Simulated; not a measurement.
Take the following structure.

```yaml
crystal:
  lattice:
    - [-5.77692, 3.33531, 6.36502]
    - [5.77692, -3.33531, 6.36502]
    - [3.85128, 6.67061, -6.36502]
  atoms:
    - { symbol: Si, position: [0.11632, 0.94851, 0.25199] }
    - { symbol: Si, position: [0.61527, 0.44981, 0.24974] }
    - { symbol: Si, position: [0.99142, 0.32439, 0.50076] }
    - { symbol: Si, position: [0.49071, 0.82370, 0.49937] }
    - { symbol: Si, position: [0.36558, 0.20012, 0.75036] }
    - { symbol: Si, position: [0.86437, 0.69654, 0.74809] }
    - { symbol: Si, position: [0.73808, 0.07450, 0.00007] }
    - { symbol: Si, position: [0.24142, 0.57391, 0.00006] }
    - { symbol: Si, position: [0.19987, 0.36746, 0.25109] }
    - { symbol: Si, position: [0.69805, 0.86531, 0.24984] }
    - { symbol: Si, position: [0.07295, 0.73868, 0.49672] }
    - { symbol: Si, position: [0.57627, 0.24200, 0.50337] }
    - { symbol: Si, position: [0.44828, 0.61554, 0.75030] }
    - { symbol: Si, position: [0.94884, 0.11643, 0.74904] }
    - { symbol: Si, position: [0.82168, 0.49372, 0.00005] }
    - { symbol: Si, position: [0.32387, 0.99051, 0.00005] }
    - { symbol: Si, position: [0.30507, 0.13747, 0.25171] }
    - { symbol: Si, position: [0.80199, 0.63642, 0.24974] }
    - { symbol: Si, position: [0.17837, 0.51138, 0.50077] }
    - { symbol: Si, position: [0.67766, 0.01068, 0.49936] }
    - { symbol: Si, position: [0.55230, 0.38674, 0.75036] }
    - { symbol: Si, position: [0.05342, 0.88580, 0.74838] }
    - { symbol: Si, position: [0.92766, 0.26369, 0.00007] }
    - { symbol: Si, position: [0.42815, 0.76065, 0.00006] }
    - { symbol: Si, position: [0.38648, 0.55380, 0.24986] }
    - { symbol: Si, position: [0.88561, 0.05320, 0.25110] }
    - { symbol: Si, position: [0.26343, 0.92904, 0.50364] }
    - { symbol: Si, position: [0.75984, 0.42543, 0.49645] }
    - { symbol: Si, position: [0.63458, 0.80217, 0.74904] }
    - { symbol: Si, position: [0.13668, 0.30401, 0.75028] }
    - { symbol: Si, position: [0.01151, 0.67810, 0.00005] }
    - { symbol: Si, position: [0.50809, 0.18045, 0.00005] }
    - { symbol: Cu, position: [0.00000, 0.00000, 0.00000] }
```

Question: What does this file describe?

Answer: Formula: CuSi$_{32}$. The cell has 33 atoms, namely 1 Cu, 32 Si. Cu is coordinated by twelve Si at 2.54 to 3.01 Å. The bonds build a three-dimensional framework.

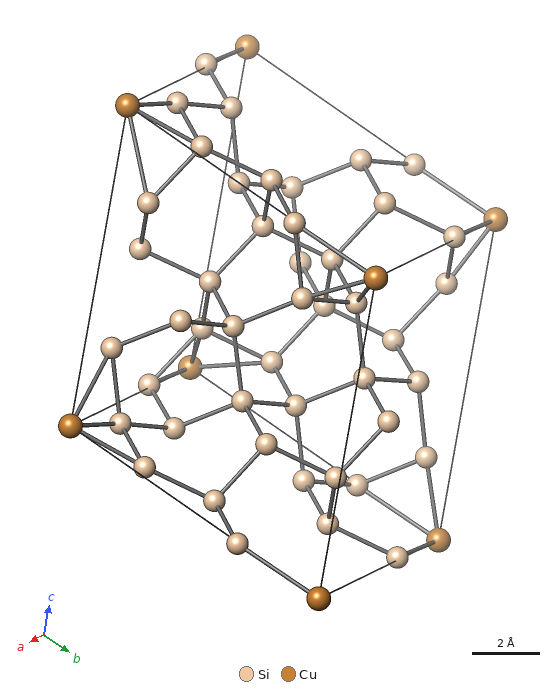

Crystal structure, ball-and-stick style, seen slightly off an axis. The frame is the simulation cell; atoms at its boundary are shown with their periodic copies.

The cell started as a structure listed in the Materials Project, repeated into a supercell with a point defect put in. Later steps of the study changed the cell or its atoms. A calculation with the program used it as input.

Cost: a run of the PBE path search behind this (33 atoms in its input) took 5.4 min of wall time on 4 threads of Arm Neoverse V2, with a peak memory of 3.1 GiB. Launch command: `dft run input.yaml --threads 4 --pin off --max-ram 10240MiB --backend cpu --events-out ev --progress --plain --runs-dir out`. The host was shared, and the program was a development build.
